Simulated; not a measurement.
Nudged elastic band, with input and output: Ti (part 2 of 3)

Ti (defect cell, 19 atoms in the cell); DFT PBE, scalar-relativistic, plane waves, PAW, no spin polarisation; cutoff 420 eV, 4×4×4 k-mesh, Gaussian smearing of 0.1 eV. The structure derives from a Materials Project entry. It belongs to a series of runs on one base structure; here: climbing-image band for the jump of Ti by 0.65 A.

Geometry of the input (Å; fractional positions):
```
2.2898  -3.9660  5.6643
2.2898  3.9660  5.6643
-4.5795  0.0000  5.6643
Ti 0.2873  0.3316  0.3412
Ti 0.5002  0.4862  0.4418
Ti 0.6691  0.6588  0.6822
Ti 0.8104  0.8351  0.8207
Ti 1.0110  0.0111  0.0097
Ti 0.2195  0.1193  0.1705
Ti 0.8866  0.4379  0.1013
Ti 0.8866  0.5721  0.3436
Ti 0.0663  0.7723  0.4184
Ti 0.3241  0.8605  0.5358
Ti 0.3947  0.0565  0.7395
Ti 0.5258  0.2981  0.8124
Ti 0.0991  0.4218  0.7248
Ti 0.1918  0.6296  0.9310
Ti 0.4165  0.7329  0.0816
Ti 0.6277  0.9340  0.1848
Ti 0.7364  0.0853  0.4100
Ti 0.9529  0.1756  0.6024
Ti 0.6487  0.3325  0.0501
```

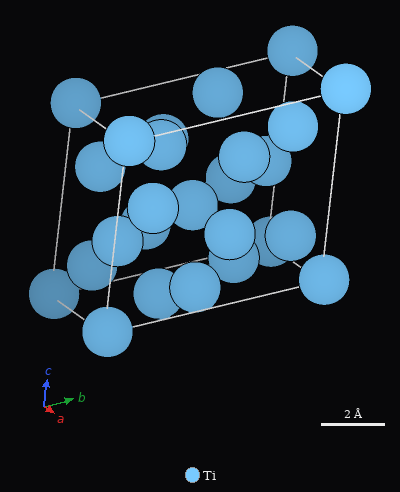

The input geometry (spheres-only view of the cell of the calculation, seen slightly off an axis). An atom can appear more than once, as a periodic image.

## Output, continued
```
NEB image 3
SCF 75 converged in 6 iterations: F = -47490.763575 eV  dr2 = 2.19e-9
NEB image 4
SCF 76 converged in 7 iterations: F = -47490.884699 eV  dr2 = 1.80e-8
NEB image 5
SCF 77 converged in 6 iterations: F = -47490.941071 eV  dr2 = 9.38e-8
NEB iter  15: max|band force component| = 1.443e-1 eV/Å  barrier→ = 0.3454 eV  barrier← = 0.3454 eV  CI = image 3  Δτ_max = 0.0557 Å  (32 SCF iters)
NEB image 1
SCF 78 converged in 7 iterations: F = -47490.914771 eV  dr2 = 3.10e-8
NEB image 2
SCF 79 converged in 7 iterations: F = -47490.894723 eV  dr2 = 6.00e-8
NEB image 3
SCF 80 converged in 6 iterations: F = -47490.763640 eV  dr2 = 1.02e-9
NEB image 4
SCF 81 converged in 7 iterations: F = -47490.894730 eV  dr2 = 6.01e-8
NEB image 5
SCF 82 converged in 7 iterations: F = -47490.914752 eV  dr2 = 3.11e-8
NEB iter  16: max|band force component| = 1.258e-1 eV/Å  barrier→ = 0.3453 eV  barrier← = 0.3453 eV  CI = image 3  Δτ_max = 0.0252 Å  (34 SCF iters)
NEB image 1
SCF 83 converged in 6 iterations: F = -47490.907422 eV  dr2 = 3.25e-8
NEB image 2
SCF 84 converged in 6 iterations: F = -47490.897546 eV  dr2 = 2.87e-8
NEB image 3
SCF 85 converged in 6 iterations: F = -47490.763685 eV  dr2 = 7.92e-10
NEB image 4
SCF 86 converged in 6 iterations: F = -47490.897530 eV  dr2 = 2.84e-8
NEB image 5
SCF 87 converged in 6 iterations: F = -47490.907461 eV  dr2 = 3.21e-8
NEB iter  17: max|band force component| = 5.963e-2 eV/Å  barrier→ = 0.3453 eV  barrier← = 0.3453 eV  CI = image 3  Δτ_max = 0.0302 Å  (30 SCF iters)
NEB image 1
preconditioner: auto → Kerker (q_TF=auto, 2.594 Å⁻¹)  [metal: Δε(μ)=0.001 eV  Ē_g=2.443 eV  σ=0.100 eV  W_gap=0.01  n_scr=88 (ndim 8)  ℏωp=18.4 eV  f_vac=0.000  D(μ)=25.53/eV (n_scr^D=318)]
SCF 88 converged in 6 iterations: F = -47490.899954 eV  dr2 = 6.20e-8
NEB image 2
preconditioner: auto → Kerker (q_TF=auto, 2.594 Å⁻¹)  [metal: Δε(μ)=0.002 eV  Ē_g=2.432 eV  σ=0.100 eV  W_gap=0.01  n_scr=88 (ndim 8)  ℏωp=18.4 eV  f_vac=0.000  D(μ)=25.51/eV (n_scr^D=306)]
SCF 89 converged in 6 iterations: F = -47490.899337 eV  dr2 = 6.38e-8
NEB image 3
preconditioner: auto → Kerker (q_TF=auto, 2.594 Å⁻¹)  [metal: Δε(μ)=0.012 eV  Ē_g=2.402 eV  σ=0.100 eV  W_gap=0.07  n_scr=88 (ndim 8)  ℏωp=18.4 eV  f_vac=0.000  D(μ)=25.49/eV (n_scr^D=306)]
SCF 90 converged in 6 iterations: F = -47490.763721 eV  dr2 = 6.95e-10
NEB image 4
SCF 91 converged in 6 iterations: F = -47490.899334 eV  dr2 = 6.47e-8
NEB image 5
iter 1 solved again at ethr=2.23e-5 eV; its pass at ethr=3.10e-3 eV (dr2=5.10e-2 eV) is discarded
SCF iter   1: F=—  HF=-47490.903425 eV  |F-HF|=—  |Δ(HF+E_count)|=         —  Δρ=2.43e-3  dr2=5.07e-2  ethr=2.23e-5  ⟨swp⟩=1.1  Hψ=16074  notcnv=0
SCF iter   2: F=—  HF=-47490.900643 eV  |F-HF|=—  |Δ(HF+E_count)|=   2.78e-3  Δρ=9.78e-4  dr2=8.06e-3  ethr=2.23e-5  ⟨swp⟩=1.0  Hψ=4384  notcnv=0
SCF iter   3: F=—  HF=-47490.900056 eV  |F-HF|=—  |Δ(HF+E_count)|=   5.86e-4  Δρ=2.22e-4  dr2=1.57e-4  ethr=3.54e-6  ⟨swp⟩=2.0  Hψ=4567  notcnv=0
SCF iter   4: F=—  HF=-47490.900059 eV  |F-HF|=—  |Δ(HF+E_count)|=   2.68e-6  Δρ=4.09e-5  dr2=5.75e-6  ethr=6.88e-8  ⟨swp⟩=2.0  Hψ=5602  notcnv=0
SCF iter   5: F=—  HF=-47490.899930 eV  |F-HF|=—  |Δ(HF+E_count)|=   1.29e-4  Δρ=1.30e-5  dr2=6.85e-7  ethr=2.52e-9  ⟨swp⟩=2.0  Hψ=5480  notcnv=0
SCF iter   6: F=-47490.899930 eV  HF=-47490.899930 eV  |F-HF|=5.02e-8  |Δ(HF+E_count)|=   4.24e-8  Δρ=4.01e-6  dr2=6.31e-8  ethr=4.39e-11  ⟨swp⟩=4.0  Hψ=13067  notcnv=0
SCF 92 converged in 6 iterations: F = -47490.899930 eV  dr2 = 6.31e-8
NEB image 1
NSCF: frozen V_eff on 32 k-points
NEB image 2
NSCF: frozen V_eff on 32 k-points
NEB image 4
NSCF: frozen V_eff on 32 k-points
NEB image 5
NSCF: frozen V_eff on 32 k-points
NEB image 3
NSCF: frozen V_eff on 32 k-points
the band table was solved once a step of the walk had ended and its energy, with any forces and stress, was formed, with the checks that follow a solve (15318 applications of the Hamiltonian). They found nothing against the state; the energy, forces and stress were not computed again (output.eigenvalues in the input reference)
NEB iter  18: max|band force component| = 3.402e-2 eV/Å  barrier→ = 0.3453 eV  barrier← = 0.3453 eV  CI = image 3  Δτ_max = 0.0000 Å  (30 SCF iters)
```

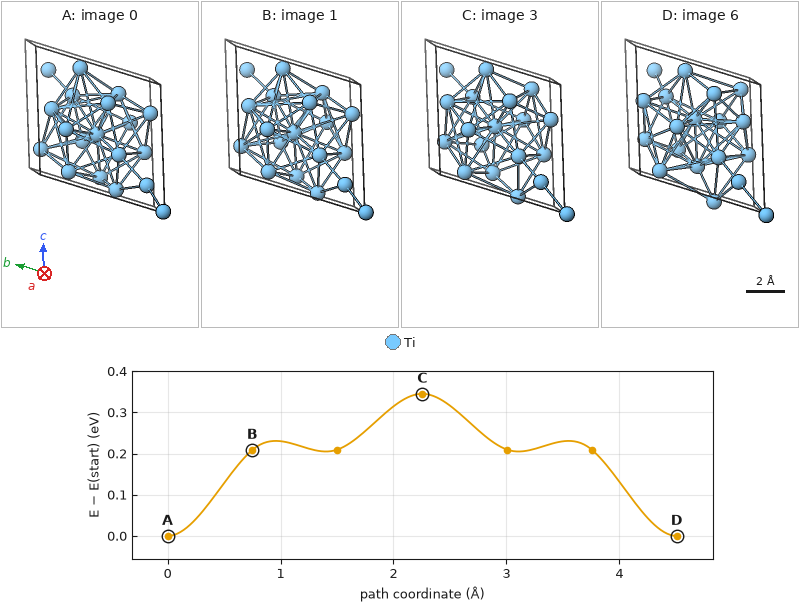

Images of the last band (counted from 0; ball-and-stick, simulation cell, seen at an oblique angle) above the energy along the path; the line is a cubic interpolation that uses the forces. The highest image is number 3, 0.345 eV above the start and 0.345 eV above the end (the climbing image); start and end have the same energy. The path is 4.51 Å long, and Ti12 moves most (1.20 Å). The band converged in 18 iterations.

```
SCF converged after 6 iterations
Free energy (F): -47490.763721 eV
Harris-Foulkes:  -47490.763721 eV  (|F-HF|=5.89e-10)
Internal energy: -47490.636299 eV  (E = F + TS)
E sigma→0 (E₀):  -47490.700010 eV
Entropy (-TS):   -0.127422 eV (-6.706 meV/atom)
Fermi energy:    14.207434 eV
--- Per-component energies (eV) ---
  E_band       = -2732.006412
  E_kinetic    = 5218.280763
  E_local      = -14957.908340  (includes V_loc(G=0)·N_el)
  E_nonlocal   = 164.684760
  E_hartree    = 6219.889092
  E_xc         = -1863.073585
  E_vxc        = -2332.148252  (∫ρ·V_xc dr)
  E_paw        = -19915.091513  (= ΣΔE_a)
  E_vpaw       = -3264.695901  (= ΣTr[D̂ρ^β])
  E_aug_tail   = 0.002329  (compensation charges beyond the density's cutoff)
  E_ewald      = -22357.419805
  E_smearing   = -0.127422  (= −TS)
  E_closure    = 0.000000  (closes the sum)
  Σ components = -47490.763721   (vs F -47490.763721, Δ=0.00e0)
--- Forces (eV/Å), atoms counted from 1 ---
  atom   1  Ti     0.00036020    -0.00013631    -0.00019852
  atom   2  Ti    -0.00001790    -0.00005846    -0.00005595
  atom   3  Ti    -0.00034792    -0.00010580     0.00002829
  atom   4  Ti     0.00009053     0.00029754    -0.00039543
  atom   5  Ti     0.00000835    -0.00054094    -0.00003980
  atom   6  Ti    -0.00004225     0.00025899     0.00030415
  atom   7  Ti    -0.00222911     0.00229206    -0.00012271
  atom   8  Ti     0.00323510    -0.00250070     0.00147861
  atom   9  Ti    -0.00104028     0.00011003    -0.00043333
  atom  10  Ti     0.00104060     0.00011954     0.00051943
  atom  11  Ti    -0.00323422    -0.00251612    -0.00146925
  atom  12  Ti     0.00222446     0.00229192     0.00007212
  atom  13  Ti     0.00013337    -0.00008226     0.00003548
  atom  14  Ti    -0.00004391     0.00005363     0.00030973
  atom  15  Ti     0.00007771     0.00008184    -0.00017305
  atom  16  Ti    -0.00016135    -0.00006652     0.00013907
  atom  17  Ti     0.00055959     0.00056166     0.00039464
  atom  18  Ti    -0.00061333     0.00056404    -0.00036446
  atom  19  Ti     0.00000034    -0.00062339    -0.00002921
  max |Σ_I F_I| component: 7.76e-7 eV/Å
--- Band table (eV; the first three rows and the last of 32) ---
  k-point 0: bands = ["-42.3999", "-42.3161", "-42.2663", "-42.2559", "-42.2255", "-42.2198", "-42.2044", "-42.1970", "-42.1896", "-42.1857", "-42.1673", "-42.1655", "-42.0049", "-41.9485", "-41.8834", "-41.7967", "-41.7464", "-41.5790", "-41.5644", "-18.9870", "-18.8683", "-18.8534", "-18.8253", "-18.7879", "-18.7763", "-18.7618", "-18.7473", "-18.7415", "-18.7225", "-18.7214", "-18.7007", "-18.6934", "-18.6794", "-18.6740", "-18.6584", "-18.6414", "-18.6337", "-18.6298", "-18.6189", "-18.5887", "-18.5656", "-18.5573", "-18.5364", "-18.4978", "-18.4925", "-18.4808", "-18.4612", "-18.4392", "-18.4257", "-18.4065", "-18.4044", "-18.3815", "-18.3675", "-18.3496", "-18.3380", "-18.3060", "-18.2931", "-18.2257", "-18.1736", "-18.1355", "-18.1226", "-18.1145", "-18.1136", "-18.0598", "-18.0149", "-18.0109", "-17.9548", "-17.9457", "-17.9210", "-17.9101", "-17.8531", "-17.8437", "-17.8393", "-17.8123", "-17.4535", "-17.3418", "8.2709", "11.1192", "11.1573", "11.3768", "11.5828", "11.6235", "11.7126", "11.7708", "11.7840", "11.8173", "11.8993", "11.9875", "12.1858", "12.2435", "12.3080", "12.3313", "12.4474", "12.6078", "12.6905", "12.8549", "13.2619", "13.3006", "13.3085", "13.3725", "13.3894", "13.4269", "13.4900", "13.5388", "13.5980", "13.6440", "13.7186", "13.7621", "13.8228", "13.8661", "14.0440", "14.0987", "14.1638", "14.1823", "14.2050", "14.2766", "14.3195", "14.3674", "14.4457", "14.4686", "14.5069", "14.6246", "14.6588", "14.7693", "14.8896", "14.9308", "15.0008", "15.1502", "15.2333", "15.3385", "15.4363", "15.4764", "15.5293", "15.6481", "15.7614", "15.8519", "15.8850"]
  k-point 1: bands = ["-42.3984", "-42.3118", "-42.2643", "-42.2585", "-42.2335", "-42.2231", "-42.2050", "-42.1960", "-42.1874", "-42.1831", "-42.1672", "-42.1660", "-42.0060", "-41.9467", "-41.8859", "-41.7946", "-41.7436", "-41.5793", "-41.5658", "-18.9957", "-18.8715", "-18.8638", "-18.8423", "-18.8131", "-18.8069", "-18.7915", "-18.7861", "-18.7542", "-18.7395", "-18.7161", "-18.7000", "-18.6841", "-18.6587", "-18.6548", "-18.6469", "-18.6311", "-18.6065", "-18.5902", "-18.5751", "-18.5534", "-18.5413", "-18.5296", "-18.5203", "-18.5029", "-18.4982", "-18.4611", "-18.4588", "-18.4394", "-18.4298", "-18.4201", "-18.4017", "-18.3861", "-18.3787", "-18.3650", "-18.3489", "-18.3015", "-18.2647", "-18.2539", "-18.1879", "-18.1445", "-18.1207", "-18.1151", "-18.1086", "-18.0715", "-18.0256", "-18.0149", "-17.9536", "-17.9420", "-17.9305", "-17.9216", "-17.8636", "-17.8574", "-17.8253", "-17.8011", "-17.4504", "-17.3434", "8.6666", "10.1674", "11.1976", "11.4189", "11.4521", "11.5394", "11.5859", "11.6243", "11.7351", "11.7606", "11.9283", "12.2104", "12.2441", "12.3828", "12.4283", "12.4774", "12.5735", "12.6263", "12.6858", "12.9332", "12.9664", "13.0065", "13.2178", "13.2555", "13.3470", "13.4710", "13.5629", "13.6197", "13.6518", "13.6824", "13.7652", "13.8447", "13.8671", "13.9619", "14.0321", "14.0817", "14.1240", "14.2022", "14.3014", "14.3461", "14.3821", "14.4285", "14.5038", "14.5483", "14.6279", "14.6499", "14.7133", "14.7763", "14.8440", "15.0185", "15.0594", "15.2189", "15.2242", "15.3719", "15.4754", "15.4796", "15.6159", "15.6323", "15.6983", "15.7772", "15.8082"]
  k-point 2: bands = ["-42.3977", "-42.3098", "-42.2654", "-42.2564", "-42.2380", "-42.2250", "-42.2005", "-42.1968", "-42.1880", "-42.1836", "-42.1675", "-42.1672", "-42.0045", "-41.9466", "-41.8866", "-41.7926", "-41.7449", "-41.5794", "-41.5658", "-18.9795", "-18.9092", "-18.8765", "-18.8686", "-18.8365", "-18.8055", "-18.7922", "-18.7741", "-18.7563", "-18.7500", "-18.7366", "-18.7088", "-18.7047", "-18.6788", "-18.6508", "-18.6208", "-18.6134", "-18.5966", "-18.5646", "-18.5471", "-18.5351", "-18.5146", "-18.4927", "-18.4885", "-18.4752", "-18.4622", "-18.4523", "-18.4448", "-18.4372", "-18.4326", "-18.4231", "-18.4179", "-18.4025", "-18.3768", "-18.3753", "-18.3429", "-18.3124", "-18.2946", "-18.2778", "-18.2296", "-18.1703", "-18.1333", "-18.1160", "-18.1044", "-18.0611", "-18.0260", "-17.9966", "-17.9630", "-17.9483", "-17.9289", "-17.9261", "-17.8584", "-17.8483", "-17.8102", "-17.8063", "-17.4760", "-17.3296", "9.1237", "9.5436", "11.1100", "11.1480", "11.2306", "11.6252", "11.6860", "11.8839", "11.9596", "12.0471", "12.0934", "12.2076", "12.2897", "12.3127", "12.4028", "12.4320", "12.5372", "12.5743", "12.5888", "12.6010", "12.9324", "13.0174", "13.0998", "13.1941", "13.3081", "13.4628", "13.5599", "13.6249", "13.6553", "13.7195", "13.8049", "13.8365", "13.8771", "13.9489", "14.0531", "14.0658", "14.1462", "14.1956", "14.2569", "14.3206", "14.3521", "14.4652", "14.5269", "14.5765", "14.6891", "14.6965", "14.8677", "14.9159", "15.0106", "15.0220", "15.0550", "15.2434", "15.2881", "15.3841", "15.4087", "15.4717", "15.5184", "15.6328", "15.6518", "15.7439", "15.8185"]
  k-point 31: bands = ["-42.3978", "-42.3094", "-42.2678", "-42.2595", "-42.2272", "-42.2253", "-42.2037", "-42.1976", "-42.1912", "-42.1856", "-42.1676", "-42.1630", "-42.0049", "-41.9461", "-41.8861", "-41.7911", "-41.7479", "-41.5789", "-41.5655", "-18.9799", "-18.9189", "-18.8766", "-18.8545", "-18.8230", "-18.8127", "-18.8013", "-18.7728", "-18.7537", "-18.7429", "-18.7329", "-18.7109", "-18.6924", "-18.6723", "-18.6578", "-18.6306", "-18.6201", "-18.5971", "-18.5777", "-18.5541", "-18.5361", "-18.5186", "-18.5019", "-18.4844", "-18.4723", "-18.4696", "-18.4586", "-18.4453", "-18.4375", "-18.4251", "-18.4183", "-18.4078", "-18.3975", "-18.3765", "-18.3661", "-18.3468", "-18.3121", "-18.3023", "-18.2737", "-18.2291", "-18.1639", "-18.1397", "-18.1226", "-18.1088", "-18.0546", "-18.0182", "-17.9980", "-17.9740", "-17.9455", "-17.9248", "-17.9077", "-17.8582", "-17.8393", "-17.8268", "-17.8120", "-17.4752", "-17.3306", "9.1232", "9.5441", "11.0848", "11.1506", "11.2390", "11.6121", "11.7416", "11.8604", "11.9804", "11.9921", "12.1093", "12.2336", "12.2638", "12.3409", "12.3947", "12.4297", "12.4780", "12.5647", "12.6331", "12.6751", "12.8598", "12.9961", "13.1129", "13.2862", "13.4193", "13.4488", "13.5837", "13.6489", "13.6826", "13.7154", "13.7543", "13.7898", "13.8286", "13.9141", "13.9615", "14.0383", "14.0705", "14.1243", "14.2453", "14.3140", "14.3716", "14.4006", "14.5281", "14.5948", "14.6936", "14.7522", "14.8606", "14.9054", "14.9645", "15.0073", "15.1128", "15.2160", "15.2547", "15.4132", "15.4295", "15.4901", "15.5998", "15.6475", "15.7228", "15.7383", "15.8972"]
this run last wrote the band of iteration 18 to [file]
```

Run time: the PBE path search behind this (19 atoms in its input) took 69 min on 4 threads of Intel Xeon at 2.7 GHz, with a peak memory of 5.4 GiB. Launch command: `dft run input.yaml --threads 4 --pin off --max-ram 10240MiB --backend cpu --events-out ev --progress --plain --runs-dir out`. The host was shared, and the program was a development build.
